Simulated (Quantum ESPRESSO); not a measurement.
# Single-point calculation of AlNi$_{3}$ (part 1 of 3)

AlNi$_{3}$ (Fm-3m, 4 atoms in the cell), computed with Kohn-Sham DFT of a periodic cell, LDA, GBRV 1.5 LDA, spin-polarised (Quantum ESPRESSO 7.5).

The structure derives from a Materials Project entry. The volume is scaled by 1.06.

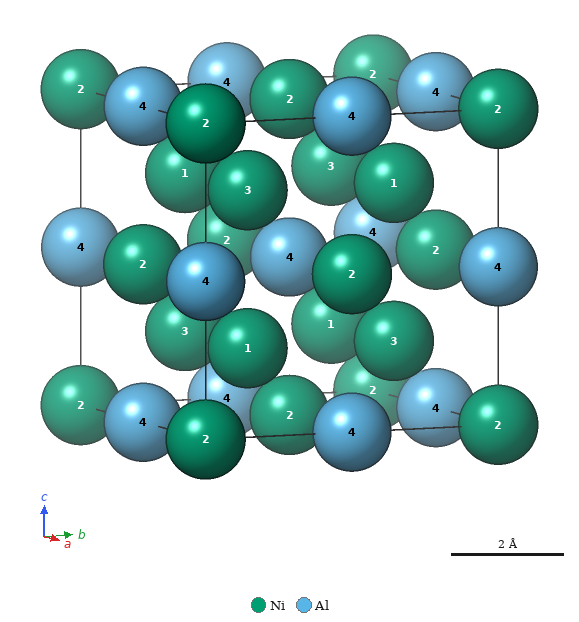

Figure 1. The input geometry (spheres-only view of the cell 4 times as large as that of the calculation, set on its symmetry axes, seen slightly off an axis; atoms are numbered from 1 in the order of the input). An atom can appear more than once, as a periodic image.

### Summary

- outcome: converged
- space group (tolerance 0.01 Å): Fm-3m (225)
- electrons treated: 57
- free energy: −14100.1906 eV
- Fermi energy: 14.677 eV
- gap on the k-point mesh: none (metallic)
- net moment of the cell: 0.00 μB
- integrated absolute moment: 0.00 μB
- pressure: −16.64 GPa
- largest force (length of the vector): under 0.001 eV/Å
- hardware: 2 threads of Arm Neoverse V1, 24 GiB of memory available, shared host
- wall time: 97 s (CPU time 3.2 min)
- peak memory: 0.32 GiB

The cell is under a tension of 16.6 GPa at this level, so it is not at its volume of zero pressure.

### Input
```
&CONTROL
  calculation = 'scf'
  prefix = 'pwscf'
  outdir = './tmp'
  pseudo_dir = './pseudo'
  tprnfor = .true.
  tstress = .true.
  disk_io = 'nowf'
/
&SYSTEM
  ibrav = 0
  nat = 4
  ntyp = 2
  ecutwfc = 45
  ecutrho = 360
  nbnd = 42
  occupations = 'smearing'
  smearing = 'fd'
  degauss = 0.00367493
  nspin = 2
  starting_magnetization(1) = 0.0556
  starting_magnetization(2) = 0
/
&ELECTRONS
  conv_thr = 8d-10
  electron_maxstep = 120
  mixing_beta = 0.3
/
ATOMIC_SPECIES
Ni    58.6934 ni_lda_v1.4.uspp.F.UPF
Al    26.9815 al_lda_v1.uspp.F.UPF
CELL_PARAMETERS angstrom
   0.0000000000    2.8568417017    2.8568417017
   2.8568417017    0.0000000000    2.8568417017
   2.8568417017    2.8568417017    0.0000000000
ATOMIC_POSITIONS crystal
Ni     0.7500000000    0.7500000000    0.7500000000
Ni     0.0000000000    0.0000000000    0.0000000000
Ni     0.2500000000    0.2500000000    0.2500000000
Al     0.5000000000    0.5000000000    0.5000000000
K_POINTS automatic
8 8 8 0 0 0
```

Run as:
```bash
OMP_NUM_THREADS=1 mpirun -n 2 pw.x -nk 2 -in pw.in > pw.out
```

### What the program printed
```
This program is part of the open-source Quantum ESPRESSO suite
     for quantum simulation of materials; please cite
         "P. Giannozzi et al., J. Phys.:Condens. Matter 21 395502 (2009);
         "P. Giannozzi et al., J. Phys.:Condens. Matter 29 465901 (2017);
         "P. Giannozzi et al., J. Chem. Phys. 152 154105 (2020);
          URL
     in publications or presentations arising from this work. More details at

     Message from routine setup:
     using ibrav=0 with symmetry is DISCOURAGED, use correct ibrav instead

     K-points division:     npool     =       2
     Subspace diagonalization in iterative solution of the eigenvalue problem:
     a serial algorithm will be used

     G-vector sticks info
     --------------------
     sticks:   dense  smooth     PW     G-vecs:    dense   smooth      PW
     Sum        1429     733    223                36085    12891    2133

     Using Slab Decomposition

     bravais-lattice index     =            0
     lattice parameter (alat)  =       7.6348  a.u.
     unit-cell volume          =     314.6916 (a.u.)^3
     number of atoms/cell      =            4
     number of atomic types    =            2
     number of electrons       =        57.00
     number of Kohn-Sham states=           42
     kinetic-energy cutoff     =      45.0000  Ry
     charge density cutoff     =     360.0000  Ry
     scf convergence threshold =      8.0E-10
     mixing beta               =       0.3000
     number of iterations used =            8  plain     mixing
     Exchange-correlation= SLA  PZ   NOGX NOGC
                           (   1   1   0   0   0   0   0)

     celldm(1)=   7.634842  celldm(2)=   0.000000  celldm(3)=   0.000000
     celldm(4)=   0.000000  celldm(5)=   0.000000  celldm(6)=   0.000000

     crystal axes: (cart. coord. in units of alat)
               a(1) = (   0.000000   0.707107   0.707107 )
               a(2) = (   0.707107   0.000000   0.707107 )
               a(3) = (   0.707107   0.707107   0.000000 )

     reciprocal axes: (cart. coord. in units 2 pi/alat)
               b(1) = ( -0.707107  0.707107  0.707107 )
               b(2) = (  0.707107 -0.707107  0.707107 )
               b(3) = (  0.707107  0.707107 -0.707107 )

     PseudoPot. # 1 for Ni read from file:
     ni_lda_v1.4.uspp.F.UPF
     Pseudo is Ultrasoft + core correction, Zval = 18.0
     Generated by new atomic code, or converted to UPF format
     Using radial grid of  865 points,  6 beta functions with:
                l(1) =   0
                l(2) =   0
                l(3) =   1
                l(4) =   1
                l(5) =   2
                l(6) =   2
     Q(r) pseudized with 10 coefficients,  rinner =    0.980   0.980   0.980
                                                       0.980   0.980

     PseudoPot. # 2 for Al read from file:
     al_lda_v1.uspp.F.UPF
     Pseudo is Ultrasoft + core correction, Zval =  3.0
     Generated by new atomic code, or converted to UPF format
     Using radial grid of  893 points,  3 beta functions with:
                l(1) =   0
                l(2) =   1
                l(3) =   2
     Q(r) pseudized with  8 coefficients,  rinner =    0.900   0.900   0.900
                                                       0.900   0.900

     atomic species   valence    mass     pseudopotential
     Ni               18.00    58.69340     Ni( 1.00)
     Al                3.00    26.98150     Al( 1.00)

     Starting magnetic structure
     atomic species   magnetization
     Ni              0.056
     Al              0.000

     48 Sym. Ops., with inversion, found

   Cartesian axes

     site n.     atom                  positions (alat units)
         1        Ni     tau(   1) = (   1.0606602   1.0606602   1.0606602  )
         2        Ni     tau(   2) = (   0.0000000   0.0000000   0.0000000  )
         3        Ni     tau(   3) = (   0.3535534   0.3535534   0.3535534  )
         4        Al     tau(   4) = (   0.7071068   0.7071068   0.7071068  )

     number of k points=    29  Fermi-Dirac smearing, width (Ry)=  0.0037
                       cart. coord. in units 2pi/alat
        k(    1) = (   0.0000000   0.0000000   0.0000000), wk =   0.0019531
        k(    2) = (   0.0883883   0.0883883  -0.0883883), wk =   0.0156250
        k(    3) = (   0.1767767   0.1767767  -0.1767767), wk =   0.0156250
        k(    4) = (   0.2651650   0.2651650  -0.2651650), wk =   0.0156250
        k(    5) = (  -0.3535534  -0.3535534   0.3535534), wk =   0.0078125
        k(    6) = (   0.1767767   0.0000000   0.0000000), wk =   0.0117188
        k(    7) = (   0.2651650   0.0883883  -0.0883883), wk =   0.0468750
        k(    8) = (   0.3535534   0.1767767  -0.1767767), wk =   0.0468750
        k(    9) = (  -0.2651650  -0.4419417   0.4419417), wk =   0.0468750
        k(   10) = (  -0.1767767  -0.3535534   0.3535534), wk =   0.0468750
        k(   11) = (  -0.0883883  -0.2651650   0.2651650), wk =   0.0468750
        k(   12) = (   0.0000000  -0.1767767   0.1767767), wk =   0.0234375
        k(   13) = (   0.3535534   0.0000000   0.0000000), wk =   0.0117188
        k(   14) = (   0.4419417   0.0883883  -0.0883883), wk =   0.0468750
        k(   15) = (  -0.1767767  -0.5303301   0.5303301), wk =   0.0468750
        k(   16) = (  -0.0883883  -0.4419417   0.4419417), wk =   0.0468750
        k(   17) = (   0.0000000  -0.3535534   0.3535534), wk =   0.0234375
        k(   18) = (   0.5303301  -0.0000000   0.0000000), wk =   0.0117188
        k(   19) = (  -0.0883883  -0.6187184   0.6187184), wk =   0.0468750
        k(   20) = (   0.0000000  -0.5303301   0.5303301), wk =   0.0234375
        k(   21) = (  -0.7071068   0.0000000   0.0000000), wk =   0.0058594
        k(   22) = (   0.3535534   0.1767767   0.0000000), wk =   0.0468750
        k(   23) = (  -0.2651650  -0.4419417   0.6187184), wk =   0.0937500
        k(   24) = (  -0.1767767  -0.3535534   0.5303301), wk =   0.0468750
        k(   25) = (  -0.1767767  -0.5303301   0.7071068), wk =   0.0468750
        k(   26) = (  -0.0883883  -0.4419417   0.6187184), wk =   0.0937500
        k(   27) = (   0.0000000  -0.3535534   0.5303301), wk =   0.0468750
        k(   28) = (  -0.7071068   0.1767767  -0.0000000), wk =   0.0234375
        k(   29) = (  -0.7071068   0.3535534   0.0000000), wk =   0.0117188

     Dense  grid:    36085 G-vectors     FFT dimensions: (  48,  48,  48)

     Smooth grid:    12891 G-vectors     FFT dimensions: (  36,  36,  36)

     Check: negative core charge=   -0.000005
     Generating pointlists ...
     new r_m :   0.2526 (alat units)  1.9286 (a.u.) for type    1
     new r_m :   0.2526 (alat units)  1.9286 (a.u.) for type    2

     Initial potential from superposition of free atoms

     starting charge      50.9978, renormalised to      57.0000
     Starting wfcs are   43 randomized atomic wfcs

     Self-consistent Calculation

     iteration #  1     ecut=    45.00 Ry     beta= 0.30
     Davidson diagonalization with overlap
     ethr =  1.00E-02,  avg # of iterations =  5.6

     total energy              =    -997.97473712 Ry
     estimated scf accuracy    <     144.77260680 Ry

     total magnetization       =     0.55 Bohr mag/cell
     absolute magnetization    =     0.55 Bohr mag/cell

     iteration #  2     ecut=    45.00 Ry     beta= 0.30
     Davidson diagonalization with overlap
     ethr =  1.00E-02,  avg # of iterations =  3.0

     total energy              =   -1034.50295937 Ry
     estimated scf accuracy    <      24.82439781 Ry

     total magnetization       =     0.08 Bohr mag/cell
     absolute magnetization    =     0.15 Bohr mag/cell

     iteration #  3     ecut=    45.00 Ry     beta= 0.30
     Davidson diagonalization with overlap
     ethr =  1.00E-02,  avg # of iterations =  2.0

     total energy              =   -1036.69845404 Ry
     estimated scf accuracy    <       1.59865851 Ry

     total magnetization       =     0.36 Bohr mag/cell
     absolute magnetization    =     0.54 Bohr mag/cell

     iteration #  4     ecut=    45.00 Ry     beta= 0.30
     Davidson diagonalization with overlap
     ethr =  2.80E-03,  avg # of iterations =  1.1

     total energy              =   -1036.47427386 Ry
     estimated scf accuracy    <       1.02562161 Ry

     total magnetization       =     0.40 Bohr mag/cell
     absolute magnetization    =     0.61 Bohr mag/cell

     iteration #  5     ecut=    45.00 Ry     beta= 0.30
     Davidson diagonalization with overlap
     ethr =  1.80E-03,  avg # of iterations =  2.2

     total energy              =   -1035.97175721 Ry
     estimated scf accuracy    <       2.79992935 Ry

     total magnetization       =     0.12 Bohr mag/cell
     absolute magnetization    =     0.29 Bohr mag/cell

     iteration #  6     ecut=    45.00 Ry     beta= 0.30
     Davidson diagonalization with overlap
     ethr =  1.80E-03,  avg # of iterations =  2.0

     total energy              =   -1036.35185642 Ry
     estimated scf accuracy    <       0.13476072 Ry

     total magnetization       =     0.40 Bohr mag/cell
     absolute magnetization    =     0.55 Bohr mag/cell

     iteration #  7     ecut=    45.00 Ry     beta= 0.30
     Davidson diagonalization with overlap
     ethr =  2.36E-04,  avg # of iterations =  1.7

     total energy              =   -1036.33278842 Ry
     estimated scf accuracy    <       0.07584846 Ry

     total magnetization       =     0.39 Bohr mag/cell
     absolute magnetization    =     0.53 Bohr mag/cell

     iteration #  8     ecut=    45.00 Ry     beta= 0.30
     Davidson diagonalization with overlap
     ethr =  1.33E-04,  avg # of iterations =  1.3

     total energy              =   -1036.34738521 Ry
     estimated scf accuracy    <       0.00183567 Ry

     total magnetization       =     0.20 Bohr mag/cell
     absolute magnetization    =     0.32 Bohr mag/cell

     iteration #  9     ecut=    45.00 Ry     beta= 0.30
     Davidson diagonalization with overlap
     ethr =  3.22E-06,  avg # of iterations =  5.2

     total energy              =   -1036.35030626 Ry
     estimated scf accuracy    <       0.10540491 Ry

     total magnetization       =     0.09 Bohr mag/cell
     absolute magnetization    =     0.18 Bohr mag/cell

     iteration # 10     ecut=    45.00 Ry     beta= 0.30
     Davidson diagonalization with overlap
     ethr =  3.22E-06,  avg # of iterations =  2.2

     total energy              =   -1036.33782054 Ry
     estimated scf accuracy    <       0.05188457 Ry

     total magnetization       =     0.08 Bohr mag/cell
     absolute magnetization    =     0.15 Bohr mag/cell

     iteration # 11     ecut=    45.00 Ry     beta= 0.30
     Davidson diagonalization with overlap
     ethr =  3.22E-06,  avg # of iterations =  3.1

     total energy              =   -1036.34492976 Ry
     estimated scf accuracy    <       0.00029563 Ry

     total magnetization       =     0.04 Bohr mag/cell
     absolute magnetization    =     0.07 Bohr mag/cell

     iteration # 12     ecut=    45.00 Ry     beta= 0.30
     Davidson diagonalization with overlap
     ethr =  5.19E-07,  avg # of iterations =  1.5

     total energy              =   -1036.34480220 Ry
     estimated scf accuracy    <       0.00057169 Ry

     total magnetization       =     0.06 Bohr mag/cell
     absolute magnetization    =     0.10 Bohr mag/cell

     iteration # 13     ecut=    45.00 Ry     beta= 0.30
     Davidson diagonalization with overlap
     ethr =  5.19E-07,  avg # of iterations =  1.6

     total energy              =   -1036.34488985 Ry
     estimated scf accuracy    <       0.00003714 Ry

     total magnetization       =     0.02 Bohr mag/cell
     absolute magnetization    =     0.03 Bohr mag/cell

     iteration # 14     ecut=    45.00 Ry     beta= 0.30
     Davidson diagonalization with overlap
     ethr =  6.52E-08,  avg # of iterations =  1.0

     total energy              =   -1036.34488485 Ry
     estimated scf accuracy    <       0.00001936 Ry

     total magnetization       =     0.02 Bohr mag/cell
     absolute magnetization    =     0.03 Bohr mag/cell

     iteration # 15     ecut=    45.00 Ry     beta= 0.30
     Davidson diagonalization with overlap
     ethr =  3.40E-08,  avg # of iterations =  2.0

     total energy              =   -1036.34489731 Ry
     estimated scf accuracy    <       0.00000705 Ry

     total magnetization       =    -0.00 Bohr mag/cell
     absolute magnetization    =     0.00 Bohr mag/cell

     iteration # 16     ecut=    45.00 Ry     beta= 0.30
     Davidson diagonalization with overlap
     ethr =  1.24E-08,  avg # of iterations =  1.0

     total energy              =   -1036.34489736 Ry
     estimated scf accuracy    <       0.00000183 Ry

     total magnetization       =    -0.00 Bohr mag/cell
     absolute magnetization    =     0.00 Bohr mag/cell

     iteration # 17     ecut=    45.00 Ry     beta= 0.30
     Davidson diagonalization with overlap
     ethr =  3.21E-09,  avg # of iterations =  1.0

     total energy              =   -1036.34489716 Ry
     estimated scf accuracy    <       0.00000087 Ry

     total magnetization       =    -0.00 Bohr mag/cell
     absolute magnetization    =     0.00 Bohr mag/cell

     iteration # 18     ecut=    45.00 Ry     beta= 0.30
     Davidson diagonalization with overlap
     ethr =  1.53E-09,  avg # of iterations =  2.0

     total energy              =   -1036.34489730 Ry
     estimated scf accuracy    <       0.00000002 Ry

     total magnetization       =     0.00 Bohr mag/cell
     absolute magnetization    =     0.00 Bohr mag/cell

     iteration # 19     ecut=    45.00 Ry     beta= 0.30
     Davidson diagonalization with overlap
     ethr =  3.69E-11,  avg # of iterations =  1.9
```
